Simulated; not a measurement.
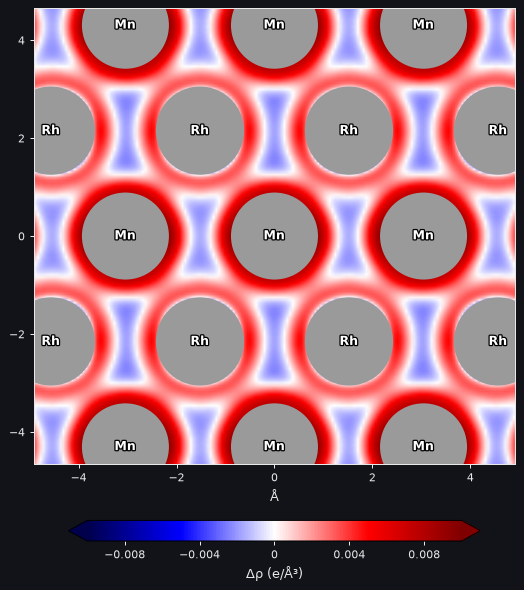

MnRh: difference of two self-consistent densities at the same geometry, ρ(LDA) − ρ(PBE), on the (101̄) plane of the conventional cell. Grey discs cover the cores, where the PAW densities can't be compared. Cores are masked to 0.9 Å (Mn) and 0.9 Å (Rh).

Space group Pm-3m; spin-polarised.

Both runs: unnamed code, scalar-relativistic, plane waves and PAW, same cutoff, k-points and PAW files (made with PBE).

**How does the change of level move the electrons?**

Against PBE, and outside the masked cores, the largest gain lies at the edge of the masked core of Mn, and the largest loss, 0.003 e/Å³, lies 1.6 Å from a manganese nucleus and 1.7 Å from a rhodium one. Bader charges are Mn +0.72 and Rh −0.72 e with PBE and Mn +0.66 and Rh −0.66 e with LDA. Among metals such charges hang on how the charge between the atoms is shared out. At this volume the pressure is −2 GPa with PBE and −17 GPa with LDA. The integrated |spin density| goes from 4.2 to 4.1 μB in the cell of the calculation.

Run times: 8.8 s (LDA) and 10 s (base cell), on 2 threads of Arm Neoverse V2, with other jobs on the host.
